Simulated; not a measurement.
A periodic structure is given below.

```cif
data_structure
_symmetry_space_group_name_H-M 'P 1'
_symmetry_Int_Tables_number 1
_cell_length_a 2.6441
_cell_length_b 2.6441
_cell_length_c 4.1968
_cell_angle_alpha 90.000
_cell_angle_beta 90.000
_cell_angle_gamma 120.000
_cell_volume 25.41
loop_
_atom_site_label
_atom_site_type_symbol
_atom_site_fract_x
_atom_site_fract_y
_atom_site_fract_z
_atom_site_occupancy
Ti1 Ti 0.33333 0.66667 0.25000 1
Ti2 Ti 0.66667 0.33333 0.75000 1
```

**What would you see if this were drawn?**

The element is titanium. The structure has P6_3/mmc (No. 194) symmetry and a primitive hexagonal lattice. The prototype is hexagonal close-packed (Mg type). The cell holds two atoms. Ti is coordinated by twelve Ti in an anticuboctahedral arrangement at 2.59 to 2.64 Å. The bonds build a three-dimensional framework.

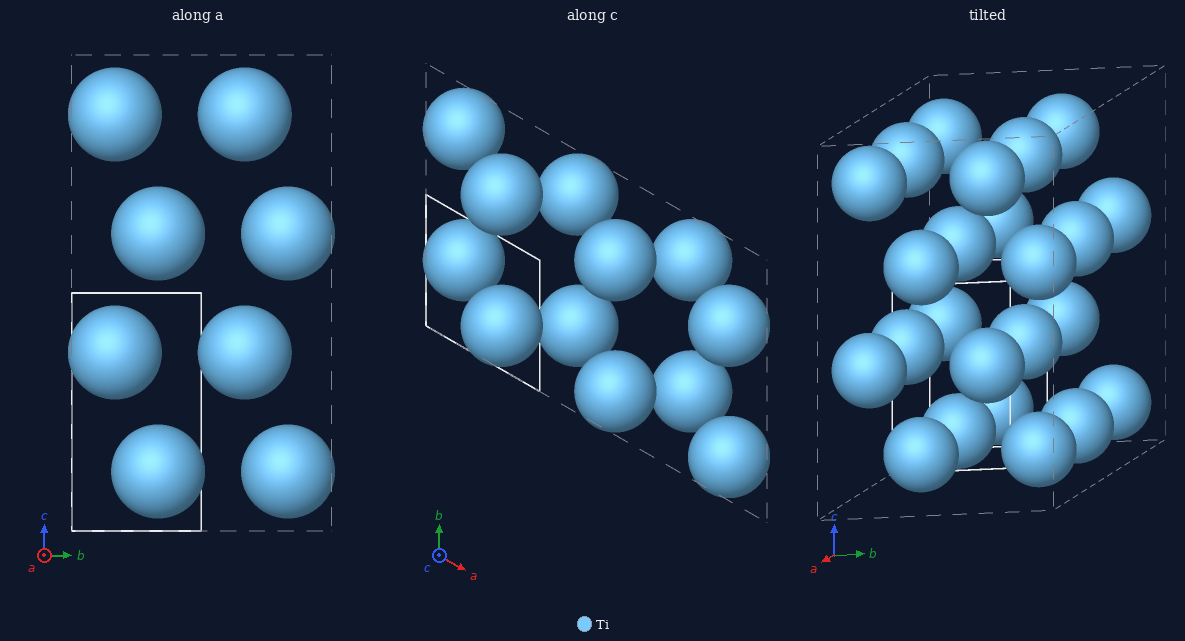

The image is a spheres-only drawing of a crystal, viewed along the a axis, along the c axis and slightly off an axis. A 3×2×2 array of cells is drawn; the conventional unit cell has the solid edges.

Source of the structure: a structure as deposited in the Crystallography Open Database. It was relaxed with DFT r2SCAN, scalar-relativistic, plane waves, PAW under a constraint or pressure on the cell, so some stress remains.

At this level of theory the run's own cell isn't at rest (compressed, at 60 GPa), so its distances can differ from those at equilibrium, the more so the softer the solid.

The run behind this (2 atoms in its input) needed 43 s of wall time on one thread of Intel Xeon at 2.7 GHz, with a peak memory of 0.49 GiB. The command was `dft run input.yaml --threads 1 --pin off --max-ram 2560MiB --backend cpu --events-out ev --progress --plain --runs-dir out`. The host was shared, and the program was a development build.
